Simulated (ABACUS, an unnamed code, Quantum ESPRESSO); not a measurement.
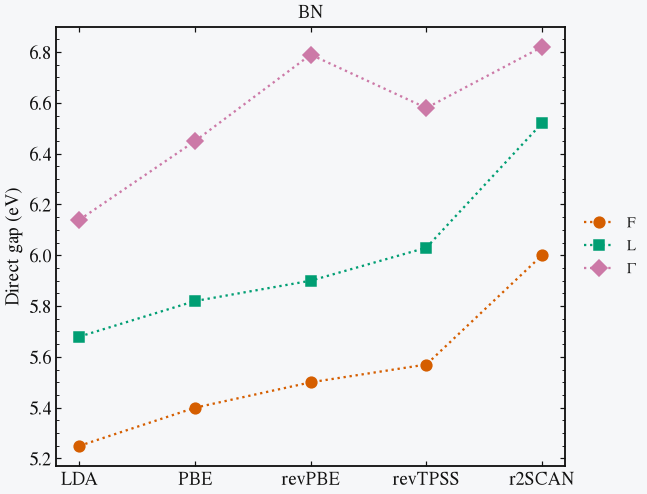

Direct gap at each named k point, by several methods on one cell of BN, space group R3m, 2 atoms in the primitive cell; a = 2.519 Å, c = 10.186 Å (hexagonal axes). All runs are without spin-orbit coupling and carry no moments. In reduced coordinates of the cell that was run, F is (0.5, 0.5, 0) and L is (0.5, 0, 0). The smallest gap is indirect or lies off these points.

Q: How do the methods rank at F?

A: From low to high: LDA 5.25, PBE 5.40, revPBE 5.50, revTPSS 5.57, r2SCAN 6.00 eV. Too close to rank are PBE against revPBE (different programs, potentials, meshes and cutoffs).

```
 method           program  F (eV)  L (eV)  Γ (eV)
    LDA      unnamed LAPW    5.25    5.68    6.14
    PBE      unnamed LAPW    5.40    5.82    6.45
 revPBE            ABACUS    5.50    5.90    6.79
revTPSS            ABACUS    5.57    6.03    6.58
 r2SCAN  Quantum ESPRESSO    6.00    6.52    6.82
```

Settings. LDA: all-electron LAPW, 12×12×12 k mesh, Fermi-Dirac smearing of 0.05 eV (unnamed code). PBE: all-electron LAPW, 12×12×12 k mesh, Fermi-Dirac smearing of 0.05 eV (unnamed code). revPBE: SG15 ONCV 1.2 PBE, 10×10×10 k mesh, 1143 eV cutoff, Fermi-Dirac smearing of 0.05 eV (ABACUS 3.10.1). revTPSS: SG15 ONCV 1.2 PBE, 8×8×8 k mesh, 1320 eV cutoff, Fermi-Dirac smearing of 0.05 eV (ABACUS). r2SCAN: SG15 PBE 1.2, 8×8×8 k mesh, 1197 eV cutoff, Fermi-Dirac smearing of 0.05 eV (Quantum ESPRESSO 7.5).

These are five of the 12 methods that were run on this cell. The runs come from different programs and meshes, which adds differences of its own. LDA, GGA and most meta-GGA functionals understate gaps. The usual form of BN is layered hexagonal. revPBE, revTPSS and r2SCAN: the potentials were made for another functional. Over all k points computed the smallest gap is 4.08 eV in LDA, 4.26 eV in PBE, 4.35 eV in revPBE, 4.41 eV in revTPSS and 4.86 eV in r2SCAN.

Wall times with 2 atoms in the input: LDA single point in the unnamed code, 39 s on one thread; PBE single point in the unnamed code, 67 s on one thread. The times give a sense of scale, and aren't a controlled comparison. The hosts were shared, so the times are rough. The unnamed code was a development build.
